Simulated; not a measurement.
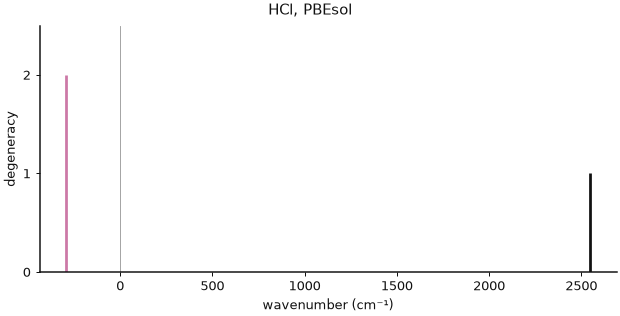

Plotted: zone-centre optical phonon frequencies (the three acoustic modes are left out) for HCl, space group I4mm (No. 107). Imaginary frequencies are drawn as negative.

Structure:
```
H Cl
1.0
    -1.45825    1.45825    2.08264
     1.45825   -1.45825    2.08264
     1.45825    1.45825   -2.08264
H Cl
1 1
Direct
  0.67707 0.67707 0.00000
  0.99093 0.99093 0.00000
```

Computed with an electronic-structure code: harmonic phonon frequencies at the zone centre with atoms at rest in the given cell, without the long-range term of polar modes, the three translations left out, imaginary frequencies are negative; plane waves with PAW datasets, Γ-centred k mesh. Level: PBEsol, no spin polarisation.

- wave cutoff: 420 eV
- k mesh: 8×8×8
- occupations: fixed
- pressure: 42 GPa
- phonon method: linear response

Are there unstable modes?

Two modes are imaginary, the softest at 295.0i cm⁻¹, so the structure is dynamically unstable.

What is the highest frequency?

The highest mode lies at 2548.8 cm⁻¹ (without the field of polar modes).

Caveats: coarse k mesh; response not fully shown to be converged on the k mesh; gap may have closed between mesh points.

The PBEsol phonon run behind this took 25 s of wall time on one thread (processor not recorded). The program was a development build.
